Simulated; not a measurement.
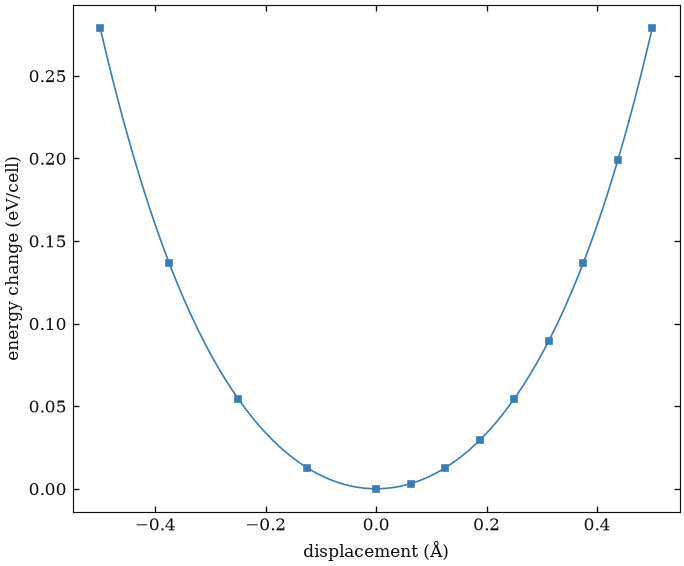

The figure shows the energy change against displacement for BaC₂, space group R-3m (No. 166).

Starting cell:
```
CELL_PARAMETERS angstrom
2.61882 1.51197 2.48595
-2.61882 1.51197 2.48595
0.00000 -3.02395 2.48595
ATOMIC_POSITIONS crystal
Ba 0.00000 0.00000 0.00000
C 0.58494 0.58494 0.58494
C 0.41506 0.41506 0.41506
```

Computed with an electronic-structure code: all atoms of one element of a crystal moved along a line, all else fixed, by plane-wave density functional theory with PAW datasets, free energies less that of the undisturbed cell; scalar-relativistic. Level: PBE, no spin polarisation.

wave cutoff 420 eV; k mesh 9×9×9; occupations Gaussian; smearing width 0.05 eV; k shift (0, 0, 0) (mesh steps); start as given; moved element Ba; direction (0, 0, 1) (Cartesian unit vector).

The points at displacement −0.375, −0.125, 0.25 and 0.5 follow from computed ones by symmetry.

**Does the undistorted structure sit at the bottom of the curve?**

Yes: the energy rises on both sides of the starting structure, which is therefore a minimum along this path.

**What does the calculation give for the harmonic force constant k (E = k x²/2 near the start)?**

1.58 eV/Å².

Limits of the calculation: odd k mesh can miss points on the zone edge; reference crystal is not relaxed.

Cost: 9 of the runs behind this (PBE single point; inputs of 3 atoms) took 2.1 to 4 s of wall time each (median 3.7 s), on one thread (processor not recorded). The program was a development build.
